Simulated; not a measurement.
# NaNiO2 (C2/m): further runs, part 2 of 2

### 3 Single point, PBE, collinear spin, ferromagnetic start

Input file input.yaml:

```yaml
crystal:
  lattice:
    - [2.665, -1.43, 0.0]
    - [2.665, 1.43, 0.0]
    - [-1.9576592612, 0.0, 5.2359975379]
  atoms:
    - { symbol: Ni, position: [0.0, 0.0, 0.0], spin: 1.0 }
    - { symbol: Na, position: [0.5, 0.5, 0.5] }
    - { symbol: O, position: [0.722, 0.722, 0.205] }
    - { symbol: O, position: [0.278, 0.278, 0.795] }
hamiltonian:
  xc: pbe
  pseudopotentials: { kind: paw }
magnetization:
  spin_polarized: true
kpoints:
  mp_grid: { grid: [11, 11, 5] }
scf:
  occupations: { method: gaussian, width: 0.011 }
output:
  forces: true
  stress: true
  eigenvalues: true
```

Potentials or basis: built-in PAW.

Started as:

```
dft run input.yaml --threads 2 --pin off --max-ram 5632MiB --backend cpu --events-out ev --progress --plain --runs-dir out
```

Output:

```text
Warning: RAYON_NUM_THREADS=2 ignored (pool sized by the plan → 2); use --threads N
Engine: dft, x86_64-unknown-linux-gnu
Pseudopotentials: kind: paw
Pseudopotential: Ni, paw, valence charge 18, recommended cutoff 420 eV (normal), Ni.paw
Pseudopotential: Na, paw, valence charge 9, recommended cutoff 420 eV (normal), Na.paw
Pseudopotential: O, paw, valence charge 6, recommended cutoff 420 eV (normal), O.paw
Functional definition: PBE
  parameter kappa = 0.804
  parameter beta = 0.06672455060314922
  exchange = pbe_x(kappa = kappa, mu = beta*pi^2/3)
  correlation = pbe_c(beta = beta)
Crystal: 4 atoms, lattice volume = 39.908 Å³
Basis set: ecut = 420 eV, 775 PW (Γ), exchange–correlation on 48×48×80 points (8 copies of the dense FFT grid, shifted against one another)
Bands: 24, of which v1, the nominal top of the filled ones, is band 20 counted from 1 (19 counted from 0)
Symmetry: 4 space group operations
Space group: C2/m (ITA 12), of the structure as read, at distance tolerance 3.4e-5 Å
Magnetic group: BNS 12.58 (UNI 65), of the structure as read, at distance tolerance 3.4e-5 Å
k-points: 168 of 605
Non-local potential: Ni, projectors of the file, l = 0: 3, l = 1: 2, l = 2: 3, l = 3: 1
[... 34 lines left out ...]
Free energy (F): -8460.473361 eV
Harris-Foulkes:  -8460.473361 eV  (|F-HF|=1.97e-9)
Internal energy: -8460.473319 eV  (E = F + TS)
E sigma→0 (E₀):  -8460.473340 eV
Entropy (-TS):   -0.000042 eV (-0.011 meV/atom)
Fermi energy:    9.675227 eV
--- Per-component energies (eV) ---
  E_band       = -587.480992
  E_kinetic    = 746.866548
  E_local      = -6198.658772  (includes V_loc(G=0)·N_el)
  E_nonlocal   = 845.826310
  E_hartree    = 2496.362845
  E_xc         = -270.589402
  E_vxc        = -346.741194  (∫ρ·V_xc dr)
  E_paw        = -2204.464873  (= ΣΔE_a)
  E_vpaw       = -627.500700  (= ΣTr[D̂ρ^β])
  E_aug_tail   = 0.005134  (compensation charges beyond the density's cutoff)
  E_ewald      = -3875.821109
  E_smearing   = -0.000042  (= −TS)
  E_closure    = -0.000000  (closes the sum)
  Σ components = -8460.473361   (vs F -8460.473361, Δ=0.00e0)
--- Forces (eV/Å), atoms counted from 1 ---
  atom   1  Ni     0.00000000     0.00000000     0.00000000
  atom   2  Na     0.00000000     0.00000000     0.00000000
  atom   3  O     -0.30821442     0.00000000    -0.88592332
  atom   4  O      0.30821442     0.00000000     0.88592332
  max |Σ_I F_I| component: 0.00e0 eV/Å
--- Stress (GPa, compression-positive) ---
        1.823170       0.000000      -1.831718
        0.000000      -0.515240       0.000000
       -1.831771       0.000000      -2.219913
  P = ⅓ Tr σ = -0.3040 GPa (-3.040 kbar)
--- Band table (eV; the first three rows and the last of 336) ---
  k-point 0 ↑: bands = ["-94.8294", "-55.2821", "-55.2698", "-54.9969", "-41.0118", "-13.0315", "-12.8475", "-12.8363", "-9.5700", "-8.0894", "3.3223", "4.5087", "4.6722", "7.1247", "7.4656", "7.4913", "7.6650", "7.7493", "8.0956", "9.7285", "10.4419", "13.3450", "17.1792", "19.2998"]
  k-point 1 ↑: bands = ["-94.8294", "-55.2821", "-55.2698", "-54.9969", "-41.0118", "-13.0421", "-12.8475", "-12.8363", "-9.4860", "-8.1795", "3.5130", "4.5158", "4.6826", "6.9854", "7.1723", "7.4918", "7.6410", "7.7123", "8.1764", "9.7536", "10.4620", "13.8231", "16.9283", "19.2128"]
  k-point 2 ↑: bands = ["-94.8294", "-55.2821", "-55.2698", "-54.9968", "-41.0118", "-13.0590", "-12.8476", "-12.8364", "-9.3204", "-8.3549", "3.9016", "4.5273", "4.7050", "6.3333", "7.1483", "7.4925", "7.6025", "7.6653", "8.2217", "9.7908", "10.4939", "14.9234", "16.1103", "19.1338"]
  k-point 167 ↓: bands = ["-93.8595", "-54.5377", "-54.5376", "-53.6569", "-40.9840", "-13.1230", "-12.8956", "-12.8902", "-8.1387", "-8.0643", "3.5468", "4.4816", "5.1674", "5.6065", "6.5093", "6.6030", "8.1848", "8.3557", "8.6445", "10.6034", "10.7782", "18.2992", "19.1597", "19.8719"]
```

Wall time 6.3 s (2 threads of Intel Xeon 6975P-C (Granite Rapids), shared host); peak memory 0.58 GiB.

Results:

- Free energy: -8460.4734 eV
- Pressure: -0.3 GPa
- Largest force: 0.938 eV/Å
- Band gap on the k mesh: none (metal or under the smearing width)
- Net moment: 1.00 μB per cell
- Absolute moment: 1.03 μB per cell
- Site moments: Ni +0.73; Na +0.00; O +0.11 μB

Forces on the atoms (eV/Å):
```
Ni   0.000  0.000  0.000
Na   0.000  0.000  0.000
O   -0.308  0.000 -0.886
O    0.308  0.000  0.886
```

Levels at points of the mesh, in eV from the Fermi level:
Spin up:
```csv
k point,band 17,band 18,band 19,band 20,band 21,band 22,band 23,band 24
"(0.00, 0.00, 0.00)",-2.01,-1.93,-1.58,0.05,0.77,3.67,7.50,9.62
```
Spin down:
| k point | band 17 | band 18 | band 19 | band 20 | band 21 | band 22 |
| --- | --- | --- | --- | --- | --- | --- |
| (0.00, 0.00, 0.00) | -1.77 | -1.58 | -1.10 | 1.14 | 1.31 | 3.81 |

Caveat: the pressure holds a Pulay correction of +0.6 GPa for the finite cutoff; a cell with one magnetic atom can't hold antiferromagnetic order, which such compounds often take; semilocal functionals often make such compounds metallic where correlation or magnetic order opens a gap, which also shifts bond lengths. With open d or f shells a metallic result of PBE can be an artefact of self-interaction; +U or a hybrid may open a gap.

### 4 Relaxation of cell and atoms, PBE, collinear spin, ferromagnetic start

input.yaml, as its differences from that of step 3:

```diff
@@ -18,3 +18,3 @@
 scf:
-  occupations: { method: gaussian, width: 0.011 }
+  occupations: { method: fermi_dirac, width: 0.05 }
 output:
@@ -22,2 +22,5 @@
   stress: true
-  eigenvalues: true
+relax:
+  f_tol: 0.01
+  max_steps: 40
+  cell: { stress_tol: 0.05 }
```

Started as:

```
dft run input.yaml --threads 2 --pin off --max-ram 5632MiB --backend cpu --events-out ev --progress --plain --runs-dir out
```

Run time: 49 s. Hardware: 2 threads of Intel Xeon 6975P-C (Granite Rapids), shared host; peak memory 0.59 GiB.

The run converged. Its results:

```
Free energy                            : -8460.5426 eV
Relaxed volume                         : 10.24 Å³/atom
Relaxed cell                           : a = 3.087 Å, b = 3.087 Å, c = 5.618 Å, α = 108.78°, β = 108.78°, γ = 55.16°
Space group after relaxing (to 0.05 Å) : C2/m (No. 12)
Energy gained by relaxing              : 16.7 meV/atom
Ionic steps                            : 11
Pressure after relaxing                : 0.0 GPa
Net moment                             : 1.00 μB per cell
Absolute moment                        : 1.03 μB per cell
Site moments                           : Ni +0.71; Na +0.00; O +0.11 μB
```

The path:
```
step  energy change (eV)  largest force (eV/Å)  volume (Å³)
   1              0.0000                0.9304        39.91
   2             -0.0440                0.4629        40.31
   3             -0.0583                0.0775        40.66
   4             -0.0600                0.0624        40.79
   5             -0.0618                0.0397        40.81
   6             -0.0614                0.0135        40.94
   7             -0.0618                0.0005        40.86
   8             -0.0665                0.0005        40.86
   9             -0.0663                0.0025        40.93
  10             -0.0663                0.0020        40.95
  11             -0.0666                0.0019        40.95
```

Final structure:
```xyz
4
Lattice="2.7364 -1.4294 -0.0079 2.7364 1.4294 -0.0079 -2.0256 0.0000 5.2403" Properties=species:S:1:pos:R:3 pbc="T T T"
Ni    0.0000    0.0000    0.0000
Na    1.7236    0.0000    2.6123
O     3.4936    0.0000    1.0101
O    -0.0464    0.0000    4.2145
```

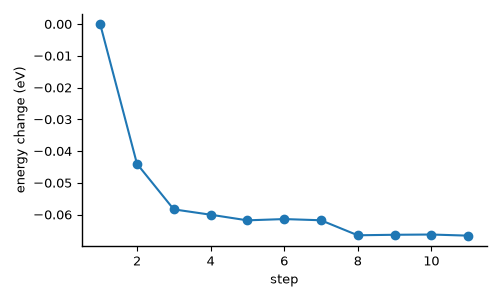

Energy along the run.

Caveat: the plane-wave basis is chosen anew once the cell has moved, so the energies of steps on either side of that aren't comparable; the pressure holds a Pulay correction of +0.6 GPa for the finite cutoff; a cell with one magnetic atom can't hold antiferromagnetic order, which such compounds often take. PBE usually gives volumes a little too large and moduli too small.

### 5 Summary

```csv
task,level,cell,smearing,pressure (GPa),moment (μB),relaxed volume (Å³/atom)
relaxation of cell and atoms,PBEsol+D4,relaxed,fermi-dirac 0.05 eV,0.0,1.00,9.65
single point,PBE,as given,gaussian 0.011 eV,-0.3,1.00,-
relaxation of cell and atoms,PBE,relaxed,fermi-dirac 0.05 eV,0.0,1.00,10.24
```

Alike in all rows: potentials or basis built-in PAW; spin collinear, ferromagnetic start; k mesh 11 × 11 × 5; cutoff (eV) 420.

Caveats: a cell with one magnetic atom can't hold antiferromagnetic order, which such compounds often take; the plane-wave basis is chosen anew once the cell has moved, so the energies of steps on either side of that aren't comparable (some runs); the PAW data sets come from PBE, with cores solved anew for the run's functional, which leaves a small shift of forces and pressure (some runs); semilocal functionals often make such compounds metallic where correlation or magnetic order opens a gap, which also shifts bond lengths (some runs).

Total energies depend on the potentials used, so only differences within one code and one set of settings carry meaning.
